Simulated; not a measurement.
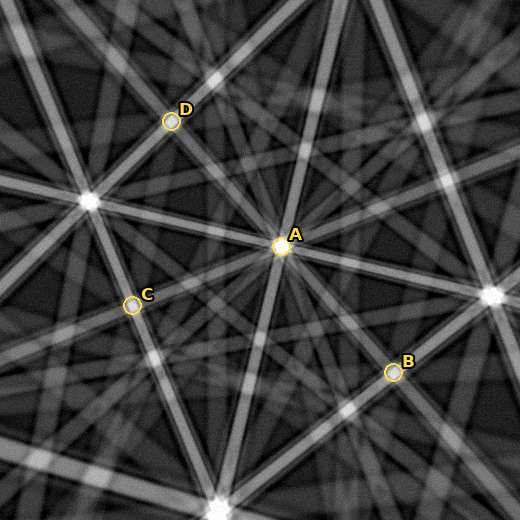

Simulated Kikuchi (electron backscatter) pattern at 30 kV: kinematic bands of width 2θ(Bragg) in gnomonic projection, seen from the camera side; the frame spans ±42° from its centre. Crystal: BaTiO3, space group P4mm (No. 99), a = 4.00 Å, c = 4.02 Å. Structure: the input geometry of an electronic-structure calculation (not necessarily at equilibrium).

Pole A is [110] and pole B is [21-1].

> Index the poles C and D.

C is [211], 30.1° from A and 48.4° from B. D is [121], 30.1° from A and 60.2° from B.

> Which band joins A and B, and how wide is it?

It comes from the planes common to both zones. The strongest order is 1 -1 1 with d = 2.313 Å, so the band is 2θ = 1.7° wide (λ = 0.0698 Å). Other orders of the same planes (2 -2 2) lie on the same centre line with other widths.

Run time: the run behind this (5 atoms in its input) took 23 s of wall time on 2 threads (processor not recorded). The program was a development build.
